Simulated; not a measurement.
Read the following structure.

```xyz
9
Lattice="3.2255 0.0000 0.0000 -1.6127 2.7933 0.0000 0.0000 0.0000 11.1400" Properties=species:S:1:pos:R:3 pbc="T T T"
Hf    0.0000    0.0000    0.0000
O     0.0000    1.8622   10.2117
O     0.0000    0.0000    8.3550
Hf    1.6127    0.9311    3.7133
O     0.0000    0.0000    2.7850
O     1.6127    0.9311    0.9283
Hf    0.0000    1.8622    7.4267
O     1.6127    0.9311    6.4983
O     0.0000    1.8622    4.6417
```

**Describe what this structure looks like.**

The structure is one of HfO2. It belongs to space group R-3m (No. 166) and has a rhombohedral (trigonal R) lattice. Counting shared atoms by their share gives 3 Hf, 6 O, or 9 atoms. Neighbours within bonding distance: Hf 6 and O 3. Some metal-metal contacts may not be counted.

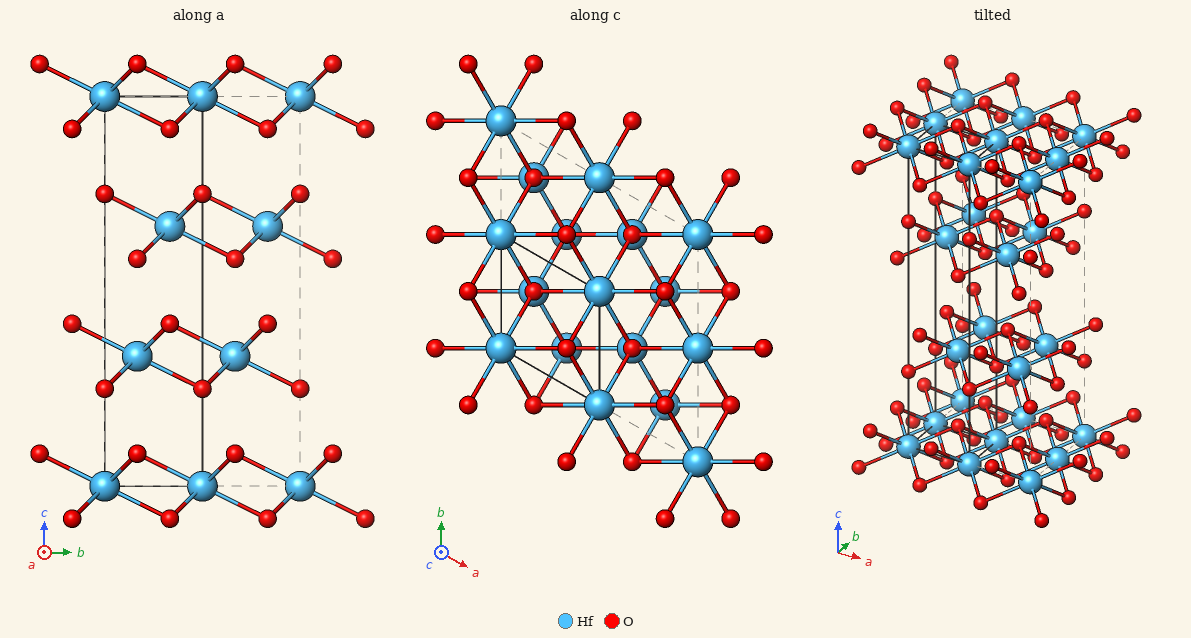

View along the a axis, along the c axis and slightly off an axis, drawn as a ball-and-stick model. Solid lines give the conventional unit cell, repeated here 2×2×1 times. Some neighbours outside the box are added. Colours: hafnium blue, oxygen red.

The cell started as a structure as deposited in the Crystallography Open Database. The cell was then strained or its atoms displaced on purpose. An electronic-structure calculation with the program was run on it.

At this level of theory the cell isn't at rest (compressed, at 19 GPa), so its distances can differ from those at equilibrium, the more so the softer the solid.

Timing: a run of the PBE single point behind this (3 atoms in its input) took 2.9 s (wall time) on one thread of Arm Neoverse V1, with a peak memory of 0.34 GiB. The command was `dft run input.yaml --threads 1 --pin off --max-ram 2560MiB --backend cpu --events-out ev --progress --plain --runs-dir out`. The host was shared with other jobs. The program was a development build.
